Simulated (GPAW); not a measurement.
# AgRh (P-6m2) in GPAW: further runs

One crystal, AgRh, is run at these levels: PBEsol, PBE; tasks: equation of state, single point.

Program: GPAW 26.7.0. These are calculated values, not measurements. Logs are shortened: lines on timing, memory, paths and dates and some standing lists are left out, and cuts for length are marked. The log counts tension as positive stress, the text compression.

## (1) Starting point

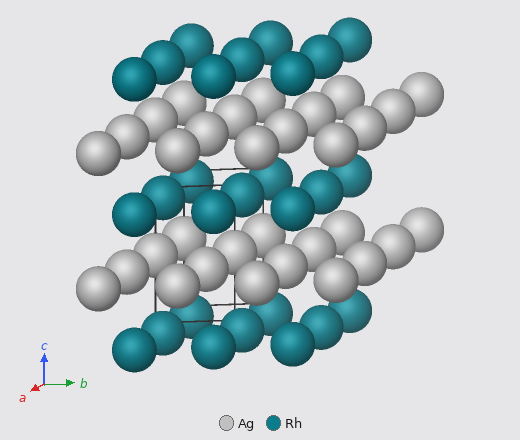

The structure, seen slightly off an axis (silver light grey, rhodium blue).

The cell comes from a database or a generator and needn't be the stable form of this composition.

## (2) Equation of state, PBEsol

run.py reads:

```python
from ase import Atoms
from ase.eos import EquationOfState
from ase.io import Trajectory
from ase.units import GPa
from gpaw import GPAW, PW, setup_paths

setup_paths.insert(0, '.')

atoms = Atoms(['Ag', 'Rh'],
              cell=[[2.7775881998, 0.0, 0.0],
                    [-1.3887940999, 2.4054619423, 0.0],
                    [0.0, 0.0, 4.808602]],
              scaled_positions=[[0.0, 0.0, 0.5],
                                [0.6666666667, 0.3333333333, 0.0]],
              pbc=True)

traj = Trajectory('eos.traj', 'w')
volumes, energies = [], []
for x in [0.94, 0.96, 0.98, 1.0, 1.02, 1.04, 1.06]:
    a = atoms.copy()
    a.set_cell(atoms.cell * x**(1 / 3), scale_atoms=True)
    calc = GPAW(mode=PW(600),
                xc='PBEsol',
                kpts={'size': (11, 11, 6), 'gamma': True},
                occupations={'name': 'fermi-dirac', 'width': 0.05},
                nbands=29,
                convergence={'density': 1e-05, 'energy': 1e-05},
                maxiter=150,
                txt=f'eos-{x:.2f}.txt')
    a.calc = calc
    energies.append(a.get_potential_energy(force_consistent=True))
    volumes.append(a.get_volume())
    p = -a.get_stress()[:3].mean() / GPa
    calc.write(f'eos-{x:.2f}.gpw')
    traj.write(a)
    print(f'{x:.2f} {volumes[-1]:10.4f} A^3 {energies[-1]:14.6f} eV {p:9.3f} GPa', flush=True)

v0, e0, B = EquationOfState(volumes, energies, eos='birchmurnaghan').fit()
print(f'V0 = {v0:.4f} A^3, E0 = {e0:.6f} eV, B0 = {B / GPa:.2f} GPa')
```

Potentials or basis: PAW data sets generated in the run's folder for this functional, pw.

Command:

```
$ gpaw-setup -f PBEsol Ag Rh
$ OMP_NUM_THREADS=1 python run.py
```

The program printed:

```text
__  _  _
 | _ |_)|_||  |
 |__||  | ||/\| - 26.7.0

Input parameters:
  mode=PW(ecut=600.0),
  convergence={'density': 1e-05, 'energy': 1e-05},
  kpts=MonkhorstPack(size=(11, 11, 6), gamma=True),
  maxiter=150,
  nbands=29,
  occupations=Occupations(name='fermi-dirac', width=0.05),
  xc=XC(name='PBEsol')

Diagonalizing LCAO Hamiltonian
Converting LCAO to pw mode

       Ag

           Rh

Atoms  # Å, Bohr magnetons
|   | symbol |        x |        y |        z |    initial magnetic moments |
|---|--------|----------|----------|----------|-----------------------------|
| 0 |     Ag | 0.000000 | 0.000000 | 2.355220 | ( 0.0000,  0.0000,  0.0000) |
| 1 |     Rh | 1.360443 | 0.785452 | 0.000000 | ( 0.0000,  0.0000,  0.0000) |

Unit cell  # Å
| periodic |         x |        y |        z |  lengths |     angles |
|----------|-----------|----------|----------|----------|------------|
|      yes |  2.720887 | 0.000000 | 0.000000 | 2.720887 |  90.000000 |
|      yes | -1.360443 | 2.356357 | 0.000000 | 2.720887 |  90.000000 |
|      yes |  0.000000 | 0.000000 | 4.710440 | 4.710440 | 120.000000 |

Number of symmetries: 12
Symmetry operations  # r_c * U_cc + t_c -> r_c
|    | kind |            matrix            |
|----|------|------------------------------|
|  0 |  σ   |  1, 1, 0,  0,-1, 0,  0, 0, 1 |
|  1 |  C2  |  1, 1, 0,  0,-1, 0,  0, 0,-1 |
|  2 |  E   |  1, 0, 0,  0, 1, 0,  0, 0, 1 |
|  3 |  σ   |  1, 0, 0,  0, 1, 0,  0, 0,-1 |
|  4 |  C3  |  0, 1, 0, -1,-1, 0,  0, 0, 1 |
|  5 |  S3  |  0, 1, 0, -1,-1, 0,  0, 0,-1 |
|  6 |  σ   |  0,-1, 0, -1, 0, 0,  0, 0, 1 |
|  7 |  C2  |  0,-1, 0, -1, 0, 0,  0, 0,-1 |
|  8 |  σ   | -1, 0, 0,  1, 1, 0,  0, 0, 1 |
|  9 |  C2  | -1, 0, 0,  1, 1, 0,  0, 0,-1 |
| 10 |  C3  | -1,-1, 0,  1, 0, 0,  0, 0, 1 |
| 11 |  S3  | -1,-1, 0,  1, 0, 0,  0, 0,-1 |

BZ-sampling:
  Number of BZ points: 726
  Number of IBZ points: 64

  Monkhorst-Pack size: [11, 11, 6]
  Monkhorst-Pack shift: [0.0, 0.0, 0.08333333333333333]

K-points  # in reciprocal-cell coordinates
|     |                                coordinates |     weight |
|-----|--------------------------------------------|------------|
|   0 | (  0.00000000,   0.00000000,   0.00000000) | 0.00137741 |
|   1 | (  0.00000000,   0.00000000,   0.16666667) | 0.00275482 |
|   2 | (  0.00000000,   0.00000000,   0.33333333) | 0.00275482 |
|   3 | (  0.00000000,   0.00000000,   0.50000000) | 0.00137741 |
|   4 | (  0.09090909,   0.00000000,   0.00000000) | 0.00826446 |
|   5 | (  0.09090909,   0.00000000,   0.16666667) | 0.01652893 |
|   6 | (  0.09090909,   0.00000000,   0.33333333) | 0.01652893 |
|   7 | (  0.09090909,   0.00000000,   0.50000000) | 0.00826446 |
|   8 | (  0.18181818,  -0.09090909,   0.00000000) | 0.00826446 |
|   9 | (  0.18181818,  -0.09090909,   0.16666667) | 0.01652893 |
| ... |                                            |            |
|  63 | (  0.45454545,   0.45454545,   0.50000000) | 0.00826446 |

Plane wave coefficients: 1039
Cutoff: 600.0 eV

Spin-components: 1 (collinear spins)
Bands:           29
Projectors:      12
Spin-degeneracy: 2
Datatype:        complex128

Parallelization:
  kpt:    1
  domain: 1
  band:   1

Density:
  Valence electrons: 32.0
  Components: 1
  Grid points: [16 16 27]
  Charge: 0.0  # |e|

Potential:
  Grid points: [16 16 27]

species:
  Ag:
    name:    Silver
    Z:       47.0
    valence: 17
    core:    30
    charge:  0.0  # [|e|]
    compensation charges:
      type: gauss
      rc: 0.40  # [Å]
      lmax: 2
    cutoffs:
      filter: 2.35  # [Å]
      core: 2.19  # [Å]
    projectors
    | kind |    occ | energy [eV] | rcut [Å] |
    |------|--------|-------------|----------|
    |   5s |  1.000 |      -4.417 |    1.286 |
    |   4p |  6.000 |     -58.524 |    1.328 |
    |   5p |  0.000 |      -0.670 |    1.328 |
    |   4d | 10.000 |      -7.455 |    1.180 |
    |    s |        |      22.795 |    1.286 |
    |    d |        |      19.756 |    1.180 |

    Using partial waves for Ag as LCAO basis

  Rh:
    name:    Rhodium
    Z:       45.0
    valence: 15
    core:    30
    charge:  0.0  # [|e|]
    compensation charges:
      type: gauss
      rc: 0.38  # [Å]
      lmax: 2
    cutoffs:
      filter: 2.48  # [Å]
      core: 2.35  # [Å]
    projectors
    | kind |    occ | energy [eV] | rcut [Å] |
    |------|--------|-------------|----------|
    |   5s |  1.000 |      -4.322 |    1.270 |
    |   4p |  6.000 |     -50.387 |    1.381 |
    |   5p |  0.000 |      -0.797 |    1.381 |
    |   4d |  8.000 |      -5.955 |    1.244 |
    |    s |        |      22.889 |    1.270 |
    |    d |        |      21.257 |    1.244 |

    Using partial waves for Rh as LCAO basis

Reference energy: -274598.629023  # eV

eigensolver:
  PPCG
  Converge bands: occupied
  niter=2

density mixing:
  MSR1-Mixer
  Pratt-step length: 0.05
  Maximum mixing coefficient: 0.75
  Old densities: 10
  SVD Regularization: 0.005
  Good broyden scale: 1.0
  Trust region scale: 1.0
  Backstep threshold: 4.0
  History deletion threshold: 6.0
  Fourier metric: weight=20.0, sigma=0.015

occupation numbers:
  Fermi-Dirac:
    width: 0.0500  # eV

poisson solver:
  ecut: 4800.0  # eV

xc functional:
  name: PBEsol with 2 nearest neighbor stencil

convergence criteria:
- Maximum integral of absolute [dens]ity change: 1e-05 electrons / valence electron
- Maximum [total energy] change in last 3 cyles: 1e-05 eV / valence electron
- Maximum integral of absolute [eigenst]ate change: 4e-08 eV^2 / valence electron
maximum number of iterations: 150

SCF iterations
|iter     | |      energy | eigst |  dens |
|---------|-|-------------|-------|-------|
|iter:   1| |  -12.029174 | -0.09 |       |
|iter:   2| |  -11.779713 | -2.88 | -1.20 |
|iter:   3| |  -11.321818 | -2.22 | -1.25 |
|iter:   4| |  -11.093038 | -3.14 | -1.62 |
|iter:   5| |  -11.084032 | -3.79 | -2.14 |
|iter:   6| |  -11.082329 | -4.08 | -2.47 |
|iter:   7| |  -11.082318 | -5.13 | -3.05 |
|iter:   8| |  -11.082322c| -6.86 | -3.96 |
|iter:   9| |  -11.082325c| -7.68c| -4.50 |
|iter:  10| |  -11.082325c| -7.70c| -5.01c|

Converged in 10 steps
Energy contributions relative to reference atoms: (reference = -274598.629023)

Energy contributions:
  Kinetic:          -5.781749
  Coulomb:           2.599451
  Zero:              0.063431
  External:          0.000000
  Xc:               -7.951441
  Entropy:          -0.024033
  Spinorbit:         0.000000
  ----------------------------
  Free energy:     -11.094342
  Extrapolated:    -11.082325

dipole moment: (-1.288509, -9.139822, -14.186312)  # |e|*Ang

Fermi level: 9.486
Eigenvalues  # (at kpt = [0.000, 0.000, 0.000])
| band index |      eig [eV] | occ [0-2] |
|------------|---------------|-----------|
|          0 |       -45.632 |     2.000 |
|        ... |               |           |
|          8 |         5.028 |     2.000 |
|          9 |         5.028 |     2.000 |
|         10 |         5.986 |     2.000 |
|         11 |         6.334 |     2.000 |
|         12 |         6.334 |     2.000 |
|         13 |         7.520 |     2.000 |
[... 8 lines left out ...]
|         22 |        31.999 |     0.000 |
|         23 |        31.999 |     0.000 |
|        ... |               |           |
|         28 |        34.909 |     0.000 |

No gap
No difference between direct/indirect transitions

Stress tensor  # eV/Ang^3
|         x |         y |        z |
|-----------|-----------|----------|
| -0.004899 |  0.000000 | 0.000000 |
|  0.000000 | -0.004899 | 0.000000 |
|  0.000000 |  0.000000 | 0.007785 |

# Writing to eos-0.94.gpw (mode='')
```

stdout:

```text
0.94    30.2004 A^3     -11.094342 eV     0.107 GPa
0.96    30.8430 A^3     -11.087176 eV    -3.637 GPa
0.98    31.4855 A^3     -11.065972 eV    -6.900 GPa
1.00    32.1281 A^3     -11.032503 eV    -9.744 GPa
1.02    32.7707 A^3     -10.988414 eV   -12.216 GPa
1.04    33.4132 A^3     -10.935079 eV   -14.361 GPa
1.06    34.0558 A^3     -10.873737 eV   -16.214 GPa
V0 = 30.2219 A^3, E0 = -11.094350 eV, B0 = 188.06 GPa
```

eos-0.96.txt:

```text
SCF iterations
|iter     | |      energy | eigst |  dens |
|---------|-|-------------|-------|-------|
|iter:   1| |  -12.005989 | -0.11 |       |
|iter:   2| |  -11.760550 | -2.88 | -1.20 |
|iter:   3| |  -11.309638 | -2.20 | -1.26 |
[... 34 lines left out ...]
|         10 |         5.752 |     2.000 |
|         11 |         6.047 |     2.000 |
|         12 |         6.047 |     2.000 |
[... 8 lines left out ...]
|         21 |        28.355 |     0.000 |
|         22 |        31.364 |     0.000 |
|        ... |               |           |
|         28 |        34.384 |     0.000 |

No gap
No difference between direct/indirect transitions

Stress tensor  # eV/Ang^3
|         x |        y |        z |
|-----------|----------|----------|
|  0.019856 | 0.000000 | 0.000000 |
| -0.000000 | 0.019856 | 0.000000 |
|  0.000000 | 0.000000 | 0.028395 |

# Writing to eos-0.96.gpw (mode='')
```

Run time: 3.3 min. Hardware: 1 thread of Arm Neoverse V2, shared host; peak memory 0.29 GiB.

What came out:

| Quantity | Value |
| --- | --- |
| Equilibrium volume | 15.11 Å³/atom (rough: see the caveat) |
| Bulk modulus at fixed shape and positions | 188 GPa (rough) |

Energy against volume, from the lowest point:
| volume (Å³/atom) | energy (meV/atom) |
| --- | --- |
| 15.100 | 0.00 |
| 15.421 | 3.58 |
| 15.743 | 14.19 |
| 16.064 | 30.92 |
| 16.385 | 52.96 |
| 16.707 | 79.63 |
| 17.028 | 110.30 |

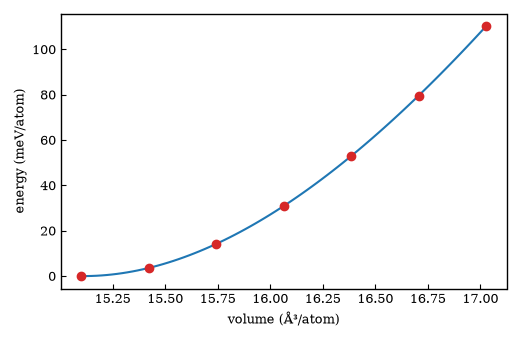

E(V) and its fit.

Caveat: the fit and the pressures disagree, or the minimum lies at the end of the range; the cell was scaled at fixed shape and fractional positions, which overstates the stiffness of a crystal with free parameters, most of all of layers and chains.

## (3) Single point, PBE (atoms moved at random, drawn with an rms of 0.05 Å)

run.py reads:

```python
from ase import Atoms
from ase.dft.bandgap import bandgap
from ase.io import write
from ase.units import GPa
from gpaw import GPAW, PW

atoms = Atoms(['Ag', 'Rh'],
              cell=[[2.7775881998, 0.0, 0.0],
                    [-1.3887940999, 2.4054619423, 0.0],
                    [0.0, 0.0, 4.808602]],
              scaled_positions=[[-0.027288, -0.004797, 0.503449],
                                [0.671329, 0.314522, -0.008859]],
              pbc=True)

calc = GPAW(mode=PW(600),
            xc='PBE',
            kpts={'size': (11, 11, 6), 'gamma': True},
            occupations={'name': 'fermi-dirac', 'width': 0.05},
            nbands=29,
            convergence={'density': 1e-05, 'energy': 1e-05},
            maxiter=150,
            txt='gpaw.txt')
atoms.calc = calc
energy = atoms.get_potential_energy()
forces = atoms.get_forces()
stress = atoms.get_stress()
calc.write('gs.gpw')
write('result.traj', atoms)
print(f'Energy: {energy:.6f} eV')
print('Forces (eV/A):')
print(forces.round(4))
print('Stress (GPa):', (stress / GPa).round(3))
print('Fermi level:', round(calc.get_fermi_level(), 4), 'eV')
print(f'Gap: {bandgap(calc)[0]:.4f} eV, direct: {bandgap(calc, direct=True)[0]:.4f} eV')
```

Potentials or basis: GPAW PAW data sets (gpaw-data 1.2.1), pw.

Command:

```
$ OMP_NUM_THREADS=1 python run.py
```

gpaw.txt:

```text
__  _  _
 | _ |_)|_||  |
 |__||  | ||/\| - 26.7.0

Input parameters:
  mode=PW(ecut=600.0),
  convergence={'density': 1e-05, 'energy': 1e-05},
  kpts=MonkhorstPack(size=(11, 11, 6), gamma=True),
  maxiter=150,
  nbands=29,
  occupations=Occupations(name='fermi-dirac', width=0.05),
  xc=XC(name='PBE')

Diagonalizing LCAO Hamiltonian
Converting LCAO to pw mode

       Ag

            Rh

Atoms  # Å, Bohr magnetons
|   | symbol |         x |         y |         z |    initial magnetic moments |
|---|--------|-----------|-----------|-----------|-----------------------------|
| 0 |     Ag | -0.069133 | -0.011539 |  2.420886 | ( 0.0000,  0.0000,  0.0000) |
| 1 |     Rh |  1.427869 |  0.756571 | -0.042599 | ( 0.0000,  0.0000,  0.0000) |

Unit cell  # Å
| periodic |         x |        y |        z |  lengths |     angles |
|----------|-----------|----------|----------|----------|------------|
|      yes |  2.777588 | 0.000000 | 0.000000 | 2.777588 |  90.000000 |
|      yes | -1.388794 | 2.405462 | 0.000000 | 2.777588 |  90.000000 |
|      yes |  0.000000 | 0.000000 | 4.808602 | 4.808602 | 120.000000 |

Number of symmetries: 1
Symmetry operations  # r_c * U_cc + t_c -> r_c
|   | kind |            matrix            |
|---|------|------------------------------|
| 0 |  E   |  1, 0, 0,  0, 1, 0,  0, 0, 1 |

BZ-sampling:
  Number of BZ points: 726
  Number of IBZ points: 364

  Monkhorst-Pack size: [11, 11, 6]
  Monkhorst-Pack shift: [0.0, 0.0, 0.08333333333333333]

K-points  # in reciprocal-cell coordinates
|     |                                coordinates |     weight |
|-----|--------------------------------------------|------------|
|   0 | (  0.00000000,   0.00000000,   0.00000000) | 0.00137741 |
|   1 | (  0.00000000,   0.00000000,   0.16666667) | 0.00275482 |
|   2 | (  0.00000000,   0.00000000,   0.33333333) | 0.00275482 |
|   3 | (  0.00000000,   0.00000000,   0.50000000) | 0.00137741 |
|   4 | (  0.00000000,   0.09090909,  -0.33333333) | 0.00275482 |
|   5 | (  0.00000000,   0.09090909,  -0.16666667) | 0.00275482 |
|   6 | (  0.00000000,   0.09090909,   0.00000000) | 0.00275482 |
|   7 | (  0.00000000,   0.09090909,   0.16666667) | 0.00275482 |
|   8 | (  0.00000000,   0.09090909,   0.33333333) | 0.00275482 |
|   9 | (  0.00000000,   0.09090909,   0.50000000) | 0.00275482 |
| ... |                                            |            |
| 363 | (  0.45454545,   0.45454545,   0.50000000) | 0.00275482 |

Plane wave coefficients: 1099
Cutoff: 600.0 eV

Spin-components: 1 (collinear spins)
Bands:           29
Projectors:      12
Spin-degeneracy: 2
Datatype:        complex128

Parallelization:
  kpt:    1
  domain: 1
  band:   1

Density:
  Valence electrons: 32.0
  Components: 1
  Grid points: [16 16 28]
  Charge: 0.0  # |e|

Potential:
  Grid points: [16 16 28]

species:
  Ag:
    name:    Silver
    Z:       47.0
    valence: 17
    core:    30
    charge:  0.0  # [|e|]
    compensation charges:
      type: gauss
      rc: 0.40  # [Å]
      lmax: 2
    cutoffs:
      filter: 2.35  # [Å]
      core: 2.19  # [Å]
    projectors
    | kind |    occ | energy [eV] | rcut [Å] |
    |------|--------|-------------|----------|
    |   5s |  1.000 |      -4.401 |    1.286 |
    |   4p |  6.000 |     -58.577 |    1.328 |
    |   5p |  0.000 |      -0.738 |    1.328 |
    |   4d | 10.000 |      -7.446 |    1.180 |
    |    s |        |      22.811 |    1.286 |
    |    d |        |      19.766 |    1.180 |

    Using partial waves for Ag as LCAO basis

  Rh:
    name:    Rhodium
    Z:       45.0
    valence: 15
    core:    30
    charge:  0.0  # [|e|]
    compensation charges:
      type: gauss
      rc: 0.38  # [Å]
      lmax: 2
    cutoffs:
      filter: 2.48  # [Å]
      core: 2.35  # [Å]
    projectors
    | kind |    occ | energy [eV] | rcut [Å] |
    |------|--------|-------------|----------|
    |   5s |  1.000 |      -4.297 |    1.270 |
    |   4p |  6.000 |     -50.429 |    1.381 |
    |   5p |  0.000 |      -0.852 |    1.381 |
    |   4d |  8.000 |      -5.942 |    1.244 |
    |    s |        |      22.915 |    1.270 |
    |    d |        |      21.270 |    1.244 |

    Using partial waves for Rh as LCAO basis

Reference energy: -274732.473354  # eV

eigensolver:
  PPCG
  Converge bands: occupied
  niter=2

density mixing:
  MSR1-Mixer
  Pratt-step length: 0.05
  Maximum mixing coefficient: 0.75
  Old densities: 10
  SVD Regularization: 0.005
  Good broyden scale: 1.0
  Trust region scale: 1.0
  Backstep threshold: 4.0
  History deletion threshold: 6.0
  Fourier metric: weight=20.0, sigma=0.015

occupation numbers:
  Fermi-Dirac:
    width: 0.0500  # eV

poisson solver:
  ecut: 4800.0  # eV

xc functional:
  name: PBE with 2 nearest neighbor stencil

convergence criteria:
- Maximum integral of absolute [dens]ity change: 1e-05 electrons / valence electron
- Maximum [total energy] change in last 3 cyles: 1e-05 eV / valence electron
- Maximum integral of absolute [eigenst]ate change: 4e-08 eV^2 / valence electron
maximum number of iterations: 150

SCF iterations
|iter     | |      energy | eigst |  dens |
|---------|-|-------------|-------|-------|
|iter:   1| |  -10.451025 | -0.17 |       |
|iter:   2| |  -10.234809 | -2.92 | -1.23 |
|iter:   3| |   -9.839092 | -2.25 | -1.29 |
|iter:   4| |   -9.654131 | -3.20 | -1.67 |
|iter:   5| |   -9.647327 | -3.82 | -2.14 |
|iter:   6| |   -9.646223 | -4.15 | -2.47 |
|iter:   7| |   -9.646228 | -5.19 | -3.03 |
|iter:   8| |   -9.646228c| -7.05 | -3.99 |
|iter:   9| |   -9.646229c| -7.94c| -4.48 |
|iter:  10| |   -9.646229c| -7.86c| -4.94 |
|iter:  11| |   -9.646230c| -8.43c| -5.32c|

Converged in 11 steps
Energy contributions relative to reference atoms: (reference = -274732.473354)

Energy contributions:
  Kinetic:          -6.294673
  Coulomb:           2.549369
  Zero:              0.059017
  External:          0.000000
  Xc:               -5.946831
  Entropy:          -0.026225
  Spinorbit:         0.000000
  ----------------------------
  Free energy:      -9.659342
  Extrapolated:     -9.646230

dipole moment: (6.922980, 5.491674, 13.766733)  # |e|*Ang

Fermi level: 8.698
Eigenvalues  # (at kpt = [0.000, 0.000, 0.000])
| band index |      eig [eV] | occ [0-2] |
|------------|---------------|-----------|
|          0 |       -46.323 |     2.000 |
|        ... |               |           |
|          7 |         2.995 |     2.000 |
|          8 |         4.447 |     2.000 |
|          9 |         4.452 |     2.000 |
|         10 |         5.488 |     2.000 |
|         11 |         5.573 |     2.000 |
|         12 |         5.673 |     2.000 |
[... 8 lines left out ...]
|         21 |        27.700 |     0.000 |
|         22 |        30.231 |     0.000 |
|        ... |               |           |
|         28 |        33.514 |     0.000 |

No gap
No difference between direct/indirect transitions

Forces  # eV/Ang
|        x |        y |        z |
|----------|----------|----------|
|  0.10777 | -0.04588 | -0.41880 |  # Ag   0
| -0.10784 |  0.04589 |  0.41875 |  # Rh   1

Stress tensor  # eV/Ang^3
|        x |         y |         z |
|----------|-----------|-----------|
| 0.006165 |  0.003634 |  0.002013 |
| 0.003634 |  0.008523 | -0.000834 |
| 0.002013 | -0.000834 |  0.009041 |

# Writing to gs.gpw (mode='')
```

stdout:

```text
Energy: -9.646230 eV
Forces (eV/A):
[[ 0.1078 -0.0459 -0.4188]
 [-0.1078  0.0459  0.4187]]
Stress (GPa): [ 0.988  1.366  1.449 -0.134  0.323  0.582]
Fermi level: 8.6976 eV
Gap: 0.0000 eV, direct: 0.0000 eV
```

It took 2 min on 1 thread of AMD EPYC 7B13 (Zen 3), shared host; peak memory 0.4 GiB.

What came out:

```yaml
Free_energy: -9.6593 eV
Pressure: -1.3 GPa
Largest_force: 0.435 eV/Å
Band_gap_on_the_k_mesh: none (metal or under the smearing width)
```

Forces on the atoms (eV/Å):
```
Ag   0.108 -0.046 -0.419
Rh  -0.108  0.046  0.419
```

Stress tensor (GPa, compression positive):
```
-0.99 -0.58 -0.32
-0.58 -1.37  0.13
-0.32  0.13 -1.45
```
